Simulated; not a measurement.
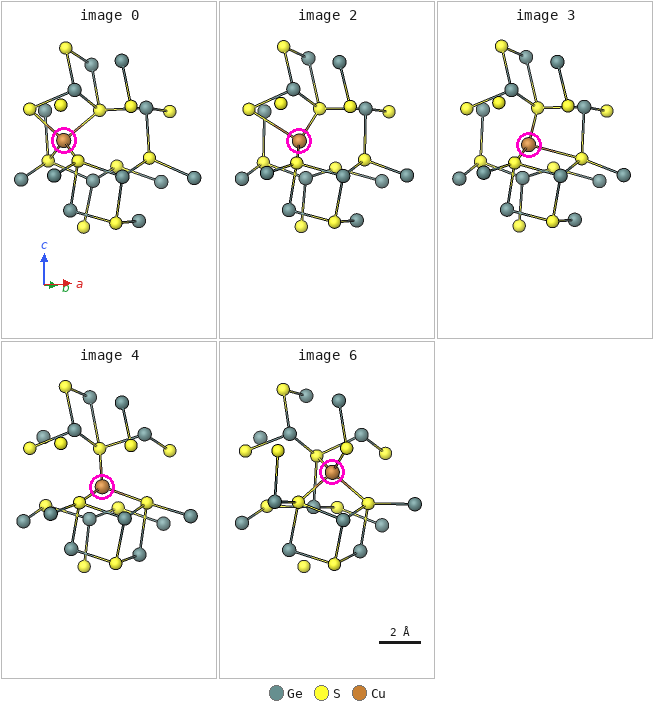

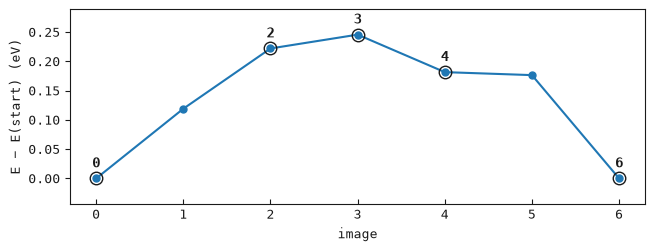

A nudged-elastic-band calculation for a defect cell of composition CuGe8S8 (cell charge +1) (17 atoms in the cell). Images are numbered from 0 (start) to 6 (end). Style: ball-and-stick. Shown: the atoms within 5.1 Å of the middle of the path, from a free direction. The moving atom is ringed, with any periodic copies. Bonds to atoms that aren't drawn are left out.

Method: DFT PBE, scalar-relativistic, plane waves, PAW. Run with plane-wave cutoff 420 eV; k-point mesh 3 × 3 × 2; Gaussian smearing 0.02 eV; 5 movable images; climbing image.

> Describe the mechanism and the energy profile.

The barrier is about 0.246 eV in both directions, with image 3 at the top; the ends have the same energy. The Cu atom travels furthest, 2.90 Å from end to end, roughly along +a, on a path that bends up to 0.79 Å away from the straight line. At the highest image its nearest neighbour (S) is 2.16 Å away, against 2.33 Å at the start, and the surrounding atoms stand up to 0.45 Å off the mean of their end positions. The band is converged.

Limits of the set-up: the periodic images lie only 5.8 Å apart, so the values are limited by the cell's size; the cell is charged, on a uniform background, and energies carry no finite-size correction.

Cost: 29 min on 4 threads of Arm Neoverse V2, with other jobs on the host, peak memory 2.3 GiB.
